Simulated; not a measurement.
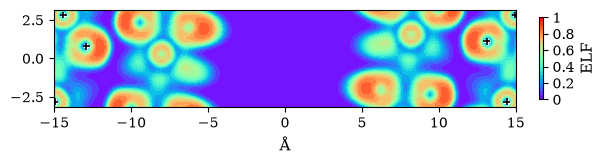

The ELF on a plane through atoms (crosses mark nuclei in the plane).

These are results of DFT PBEsol, scalar-relativistic, plane waves, PAW, not measurements.

Candidates:
A. WSe$_{2}$, a = 3.27 Å, b = 3.27 Å, c = 29.18 Å, α = 90.00°, β = 90.00°, γ = 120.00°. Space group P-6m2; a cell that goes back to a database of computed crystals (as listed there, or changed since), not necessarily the ambient phase.
B. AlNi$_{3}$, a = 5.00 Å, b = 4.03 Å, c = 8.67 Å, α = 90.00°, β = 90.00°, γ = 90.00°. Space group P6₃/mmc; a cell that goes back to a database of computed crystals (as listed there, or changed since), not necessarily the ambient phase; spin-polarised.
C. W, a = 3.19 Å, b = 3.19 Å, c = 3.19 Å, α = 90.00°, β = 90.00°, γ = 90.00°. Space group Im-3m; computed pressure about −11 GPa in this cell.

Question: Which system is this?

Answer: Candidate A: WSe$_{2}$ on the (111) plane of the conventional cell, which holds W and Se. W–Se (2.52 Å): the ELF is about 0.55 at the midpoint.

Time and hardware: 3 timed runs behind this (inputs of 2 to 16 atoms) took 1.8 s to 2.8 min of wall time each, on 2 threads of Intel Xeon 6975P-C (Granite Rapids) or Intel Xeon Platinum 8259CL (Skylake/Cascade Lake). The hosts were shared, so the times are rough. The program was a development build.
